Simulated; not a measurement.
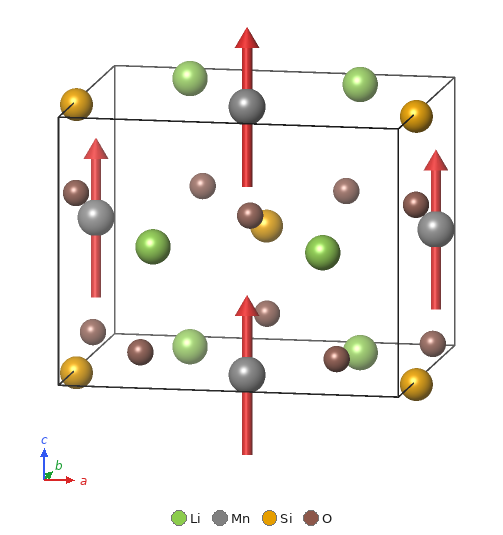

An orthographic spheres-only view of the structure, slightly off an axis. Atoms at the boundary of the simulation cell (the box) are drawn once for each face, edge or corner they touch. Arrows are the site magnetic moments above 0.25 μB (those induced on non-metal atoms are left out); longer means larger, and red and blue are up and down (without spin-orbit coupling the axis itself is arbitrary).

This is one of several states within 2 meV/atom of each other for Li$_{2}$MnSiO$_{4}$. Electronic-structure method: DFT, PAW plane waves, PBE+U. Parameters: an energy cutoff of 420 eV, a 3×4×4 k-point mesh, tetrahedron occupations, U_eff = 3.20 eV on Mn d, collinear spins.

**Name the magnetic order and give the moments.**

Ferromagnetic (within this cell). Site moments: 2 Mn +4.1 μB. The net spin moment of the whole cell is 10.0 μB, including what lies between the atoms and on sites without an arrow.

Shown is a measured structure from the Crystallography Open Database, scaled to 101.0 % of the listed volume, as it stood before any relaxation. An electronic-structure calculation with the program was run on it.

The run behind this (16 atoms in its input) took 26 s of wall time on 2 threads (processor not recorded). The program was a development build.
